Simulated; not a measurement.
# A series of single points on Tl

System: Tl (1 atom in the cell).
Method: DFT PBEsol, scalar-relativistic, plane waves, PAW, no spin polarisation.

The 9 runs differ only in the geometry, by a strain of the cell at fixed fractional positions. Against run 5, the strain is εxx = η. The structure derives from an entry of the Crystallography Open Database.

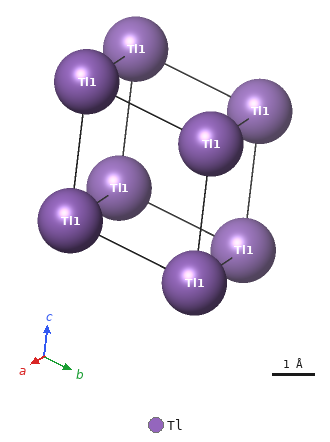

Figure 1. The structure of run 5 (spheres-only view of the cell of the calculation, seen slightly off an axis; atoms are numbered from 1 in the order of the input). An atom can appear more than once, as a periodic image.

## Input of run 5
```yaml
crystal:
  lattice:
    - [-1.96041, 1.941, 1.941]
    - [1.96041, -1.941, 1.941]
    - [1.96041, 1.941, -1.941]
  atoms:
    - { symbol: Tl, position: [0.0, 0.0, 0.0] }
basis:
  ecutwfc: 420
kpoints:
  mp_grid: { grid: [18, 18, 18] }
hamiltonian:
  xc: pbesol
scf:
  occupations: { method: gaussian, width: 0.15 }
output:
  forces: true
  stress: true
  eigenvalues: true
```

Command:
```bash
dft run input.yaml --threads 1 --pin off --max-ram 2560MiB --backend cpu --events-out ev --progress --plain --runs-dir out
```

Run 8 differs from it as follows:
```diff
-    - [-1.96041, 1.941, 1.941]
-    - [1.96041, -1.941, 1.941]
-    - [1.96041, 1.941, -1.941]
+    - [-2.008935, 1.941, 1.941]
+    - [2.008935, -1.941, 1.941]
+    - [2.008935, 1.941, -1.941]
```

## Results, with one run withheld

```csv
run,strain parameter η (%),"free energy per atom, from the lowest run given (meV)",pressure (GPa)
1,−4.9505,1.46,0.65
2,−3.9604,0.29,0.23
3,−2.9703,0.00,−0.15
4,−1.9802,0.48,−0.50
5,0.0000,3.53,−1.14
6,0.9901,6.07,−1.43
7,1.9802,9.26,−1.69
8,2.4752,?,?
9,2.9703,13.03,−1.94
```

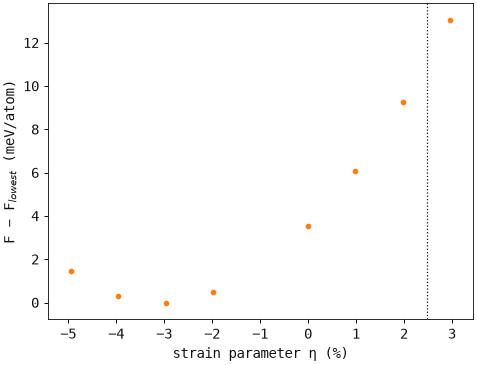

Figure 2. Free energy per atom of the runs given; the dotted line marks run 8.

What should run 8 give?

A cubic polynomial in the coordinate, fitted to the 8 runs given, misses them by at most 0.03 meV per atom. With x = η + 0.9901, it reads F = 1.6435 + 1.5597 x + 0.35656 x² − 0.0062182 x³ (meV per atom). At run 8 it gives 11.07 meV per atom, and the run itself gives 11.08. The fit has its minimum at η = −3.0647 %.

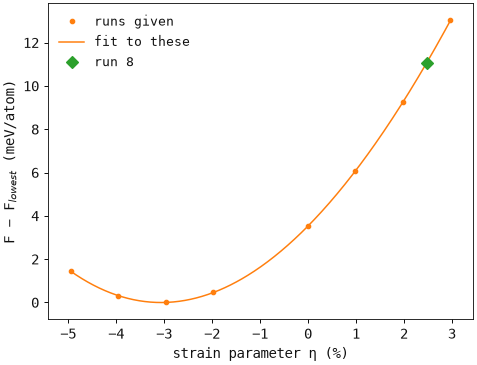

Figure 3. The fit and the withheld run.

## Output, shortened to warnings, some set-up lines, iterations and results (run 8)
```
Basis set: ecut = 420 eV, 611 PW (Γ), exchange–correlation on 48×48×48 points (8 copies of the dense FFT grid, shifted against one another)
Symmetry: 16 space group operations
k-points: 480 of 5832
Initial density: superposition of atomic densities (neutral atoms: chi_scale 0, normalization atom), corrected by the library's trained network
[...]
SCF iter   1: F=—  HF=-11295.666378 eV  |F-HF|=—  |Δ(HF+E_count)|=         —  Δρ=2.59e-3  dr2=2.20e-3  ethr=1.77e-3  ⟨swp⟩=5.1  Hψ=32670  notcnv=0
SCF iter   2: F=—  HF=-11295.665041 eV  |F-HF|=—  |Δ(HF+E_count)|=   1.34e-3  Δρ=1.12e-3  dr2=5.62e-4  ethr=1.69e-5  ⟨swp⟩=2.5  Hψ=12038  notcnv=0
SCF iter   3: F=—  HF=-11295.664818 eV  |F-HF|=—  |Δ(HF+E_count)|=   2.23e-4  Δρ=2.69e-4  dr2=2.20e-5  ethr=4.32e-6  ⟨swp⟩=2.4  Hψ=8559  notcnv=0
SCF iter   4: F=—  HF=-11295.664812 eV  |F-HF|=—  |Δ(HF+E_count)|=   6.03e-6  Δρ=1.12e-4  dr2=5.18e-6  ethr=1.69e-7  ⟨swp⟩=1.3  Hψ=5657  notcnv=0
SCF iter   5: F=—  HF=-11295.664811 eV  |F-HF|=—  |Δ(HF+E_count)|=   9.17e-7  Δρ=3.92e-5  dr2=4.45e-7  ethr=3.99e-8  ⟨swp⟩=2.1  Hψ=8040  notcnv=0
SCF iter   6: F=-11295.664811 eV  HF=-11295.664811 eV  |F-HF|=2.96e-10  |Δ(HF+E_count)|=   9.49e-9  Δρ=1.08e-5  dr2=1.91e-8  ethr=7.69e-10  ⟨swp⟩=5.8  Hψ=25260  notcnv=0
SCF 1 converged in 6 iterations: F = -11295.664811 eV  dr2 = 1.91e-8
SCF converged after 6 iterations
Free energy (F): -11295.664811 eV
Harris-Foulkes:  -11295.664811 eV  (|F-HF|=2.96e-10)
Internal energy: -11295.659990 eV  (E = F + TS)
E sigma→0 (E₀):  -11295.662400 eV
Entropy (-TS):   -0.004821 eV (-4.821 meV/atom)
Fermi energy:    9.445287 eV
--- Per-component energies (eV) ---
  E_band       = -3.443612
  E_kinetic    = 333.043275
  E_local      = -908.336853  (includes V_loc(G=0)·N_el)
  E_nonlocal   = 319.132248
  E_hartree    = 334.038174
  E_xc         = -228.578355
  E_vxc        = -141.921194  (∫ρ·V_xc dr)
  E_paw        = -10017.344915  (= ΣΔE_a)
  E_vpaw       = -273.437230  (= ΣTr[D̂ρ^β])
  E_aug_tail   = 0.000034  (compensation charges beyond the density's cutoff)
  E_ewald      = -1127.651862
  E_core_change = 0.038265  (= ΣΔE_core)
  E_smearing   = -0.004821  (= −TS)
  E_closure    = -0.000000  (closes the sum)
  Σ components = -11295.664811   (vs F -11295.664811, Δ=0.00e0)
--- Forces (eV/Å), atoms counted from 1 ---
  atom   1  Tl     0.00000000    -0.00000000     0.00000000
  max |Σ_I F_I| component: 6.16e-33 eV/Å
--- Stress (GPa, compression-positive) ---
       -2.063455      -0.000000      -0.000000
       -0.000000      -1.694685       0.000000
       -0.000000       0.000000      -1.694685
  P = ⅓ Tr σ = -1.8176 GPa (-18.176 kbar)
```

Notes: Spin–orbit coupling is left out, which matters for Tl.

Timing: 8 timed runs behind this (PBEsol single point) took 5.5 to 5.7 s of wall time each (median 5.6 s), on one thread of Arm Neoverse V2. The hosts were shared with other jobs. The program was a development build.
